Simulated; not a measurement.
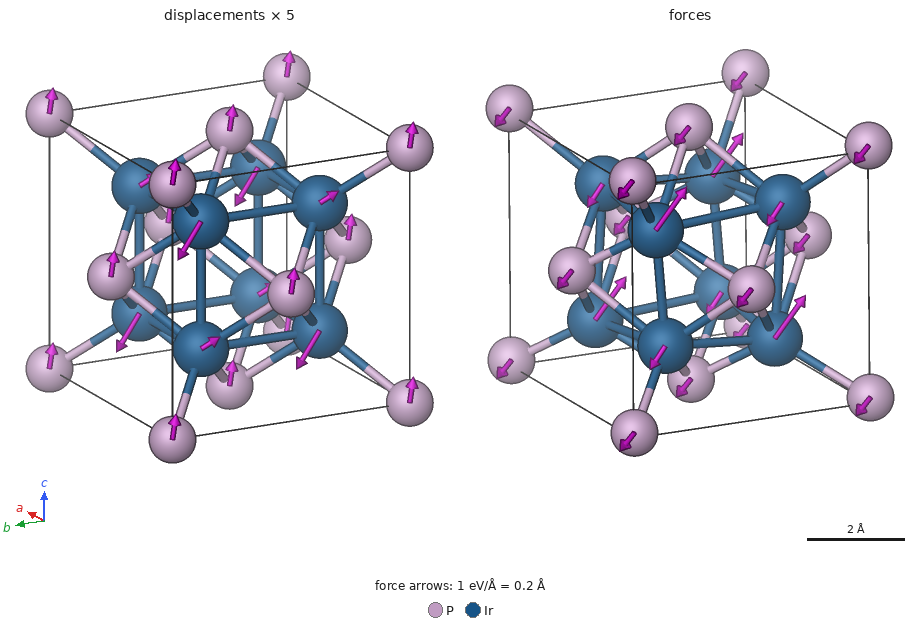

Left: a crystal of PIr$_{2}$ (built on the PIr2-type type), with purple arrows for the displacements applied to it (without the part that the change of the cell carries along). Right: the displaced structure with the computed forces. Besides, the cell is strained by +1.0 % along [3 −1 0], −1.6 % roughly along [1 2 −3], none along the third axis (volume −0.7 %). The picture is a ball-and-stick view of the conventional cell (4 times the calculation's cell), seen from a free direction. Lengths and directions refer to the drawn axes.

These are results of DFT r2SCAN, scalar-relativistic, plane waves, PAW, not measurements. Set-up: plane-wave cutoff 500 eV; k-point mesh 10 × 10 × 10; occupations gaussian; smearing width 0.05 eV; no spin polarisation.

How do the forces relate to the distortion?

Answer. Atoms are displaced by up to 0.19 Å (root mean square over those that move 0.14 Å) relative to the cell: P 0.12 Å roughly along +c. No relaxation follows. Energy change: +272 meV per atom. Pressure: 0.0 GPa before, 14.1 GPa after. The principal stresses (compression positive) are 24.4 GPa along [1 1 −3], 17.1 GPa along [1 2 1], 0.9 GPa roughly along [3 −2 1]. The largest force is 5.8 eV/Å, on an Ir atom. The forces mostly point back along the displacements (cosine −0.95). It is metallic before and after. Among the bonded contacts that change: Ir–P 2.402 → 2.141 to 2.616 Å, Ir–Ir 2.774 → 2.531 to 2.963 Å. The space group (tolerance 0.01 Å) goes from Fm-3m (No. 225) to P1 (No. 1).

Run times: of two timed runs behind this (r2SCAN single point; inputs of 3 atoms), the shorter took 0.61 s of wall time and the longer 6.5 s, on 4 threads of AMD EPYC 9R45 (Zen 5). Launch command: `dft run input.yaml --threads 4 --pin off --max-ram 7168MiB --backend cpu --events-out ev --progress --plain --runs-dir out`. The hosts were shared, so the times are rough. The program was a development build.
